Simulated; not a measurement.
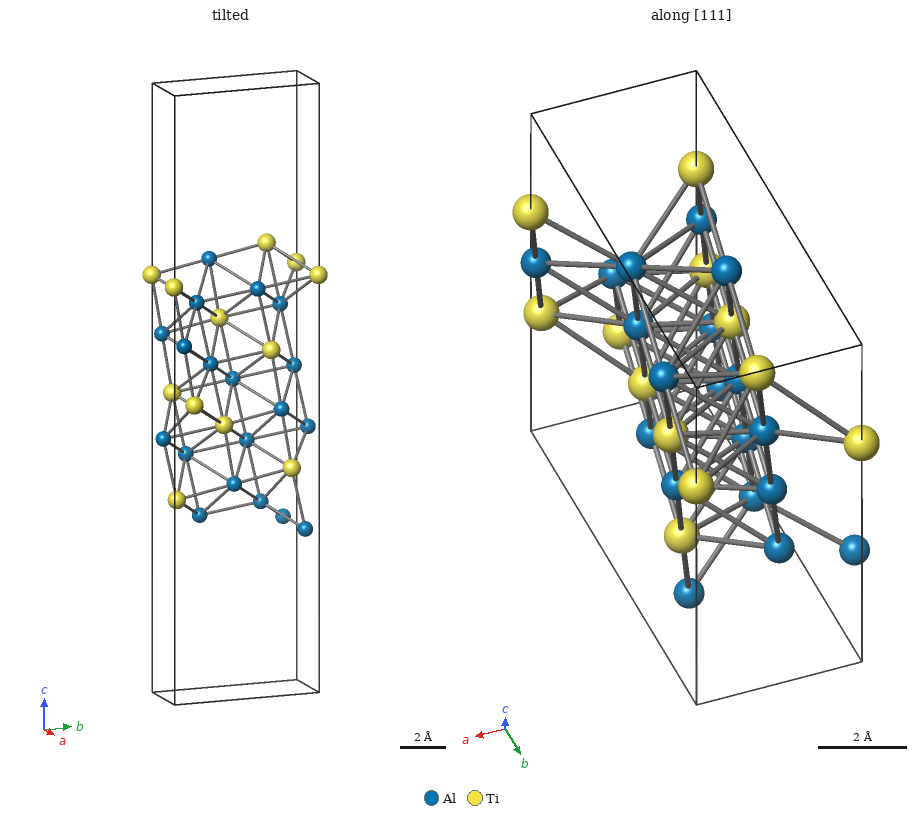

Drawn in the ball-and-stick manner and seen slightly off an axis and along [111]. The simulation cell is drawn as a box.

The material is TiAl₂. One cell contains 8 Ti, 16 Al, 24 atoms in all. Taking every contact within bonding distance, one finds Ti 6 to 12 (mean 10.8) and Al 6 to 12 (mean 10.6).

Starting structure: a structure based on an entry of the Crystallography Open Database, from which, or from its relaxed cell, a slab was cut. Earlier steps of the study may have refined or changed the cell and positions. It was run through an electronic-structure code as a DFT input.

At this level of theory the cell isn't at rest (forces up to 1.0 eV/Å), so its distances can differ from those at equilibrium, the more so the softer the solid.

Cost: the PBE single point behind this (24 atoms in its input) took 3.5 min of wall time on 2 threads of Intel Xeon Platinum 8259CL (Skylake/Cascade Lake), with a peak memory of 2.1 GiB. The host was shared with other jobs. The program was a development build.
